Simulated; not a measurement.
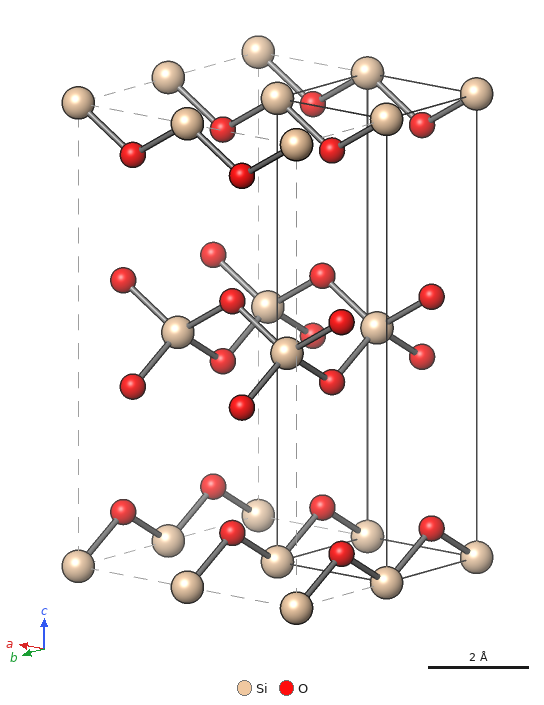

View from a general direction, drawn as a ball-and-stick model. The structure is repeated 2×2×1 times; solid lines mark one conventional unit cell.

What can be read from this drawing?

The solid is SiO2. The space group is P4_2/nmc (No. 137); the lattice is primitive tetragonal. Atoms per cell: 6 (2 Si, 4 O). Each Si has four O in a distorted tetrahedral arrangement at about 1.7 Å. Around each O lie two Si in a bent arrangement at about 1.7 Å. The contacts within bonding distance build SiO2 layers parallel to (001).

The starting point was a structure listed in the Materials Project, with elements exchanged, so it need not be a known form of the compound. Earlier steps of the study may have refined or changed the cell and positions. It went into a calculation with the program.

The run behind this (12 atoms in its input, 3 SCF iterations) took 21 s of wall time on 2 threads of Intel Xeon Platinum 8375C (Ice Lake), with a peak memory of 0.52 GiB. The host was shared, so the time is rough. The program was a development build.
